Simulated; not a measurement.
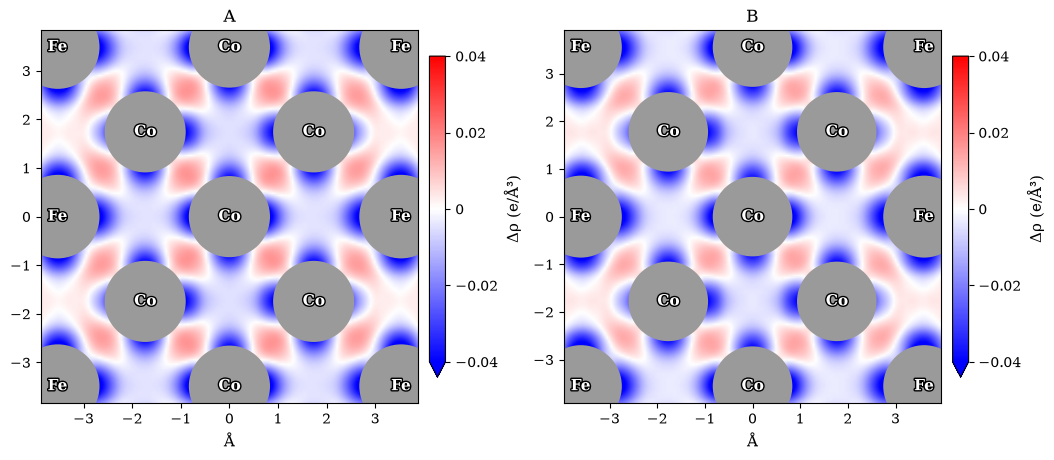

FeCo₃: deformation density on the (11̄0) plane of the conventional cell at two volumes, with the same fractional coordinates and one colour scale. Grey discs cover the cores. Panel B has 106 % of the volume of panel A.

Space group P4/mmm; spin-polarised. The cell comes from a database of computed structures, not from a measurement.

These are results of an electronic-structure code, DFT PBE, scalar-relativistic, plane waves, PAW, not measurements.

Question: What changes between the database cell and the scaled one?

Answer: From A to B, Co–Co goes from 2.46 to 2.51 Å, and Δρ at its midpoint from +0.017 to +0.014 e/Å³.
- From A to B, Co–Fe goes from 2.50 to 2.55 Å, and Δρ at its midpoint from +0.015 to +0.012 e/Å³.
- The pressure is 7.4 GPa in A and −4.3 GPa in B.
- The rearranged charge is 0.08 e an atom in A and 0.08 e in B.
- The net moment is 7.25 μB a cell in A and 7.50 μB in B.

Run times: 55 s (base cell) and 53 s (scaled cell), on 2 threads of Intel(R) Xeon(R) Platinum 8488C (Sapphire Rapids), on a shared host.
